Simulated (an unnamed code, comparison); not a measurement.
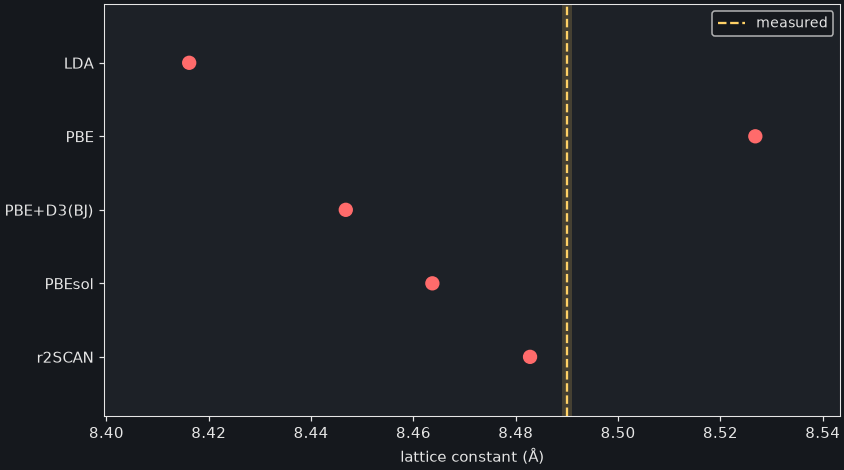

Lattice constant a (C2/m, standard setting) by several levels of theory beside the measured value for WP₂ (alpha, monoclinic OsGe2-type), space group C2/m (No. 12).

The measurement: single-crystal X-ray diffraction; crystal grown by iodine chemical vapour transport.

Settings: LDA: 420 eV, k mesh 12×12×6, own relaxed cell; PBE: 420 eV, k mesh 12×12×6, own relaxed cell; PBE+D3(BJ): 420 eV, k mesh 12×12×6, own relaxed cell; PBEsol: 420 eV, k mesh 12×12×6, own relaxed cell; r2SCAN: 500 eV, k mesh 12×12×6, own relaxed cell.

The measured value is 8.490 ± 0.001 Å. Nearest: r2SCAN. From nearest to farthest: r2SCAN 8.483 (−0.1 %); PBEsol 8.464 (−0.3 %); PBE 8.527 (+0.4 %); PBE+D3(BJ) 8.447 (−0.5 %); LDA 8.416 (−0.9 %) (values in Å). The measurement lies within the span of the levels: LDA falls short and PBE overshoots, the usual pattern of over- and underbinding.

Computed with the unnamed code: density functional and related methods for the ideal system with static nuclei, beside a published experiment.

Keep in mind: about the measurement and the calculation: same axis of the same C2/m cell; measured at unstated temperature, computed with static nuclei; runs made as convergence tests (coarser mesh, lower cutoff, thinner slab) are left out here.

Notes kept with the whole set of runs made for this paper; some concern runs or levels that aren't shown here:
- Cells, moduli and phonons were computed without spin-orbit coupling.
- The levels marked 'coarse k mesh' or 'cutoff lowered' are unconverged on purpose, to show what the saving costs.
- The levels differ in their occupations: smearing of 0.15 eV for PBE, coarse k mesh, PBEsol; smearing of 0.1 eV for LDA, PBE, PBE+D3(BJ), r2SCAN.

Time and hardware: 11 of the runs behind this (unnamed code; inputs of 6 atoms) needed 0.97 to 60 s of wall time each (median 32 s), on 1 to 4 threads of Intel Xeon 6975P-C (Granite Rapids) or Intel Xeon at 2.7 GHz. Of these: PBEsol single point, 1.3 s on 4 threads; PBE+D3(BJ) cell relaxation, 30 s on 4 threads; PBEsol cell relaxation (2 runs), 34 to 39 s each on 4 threads; r2SCAN cell relaxation, 46 s on 4 threads. This isn't a like-for-like benchmark. The hosts were shared, and the unnamed code was a development build.
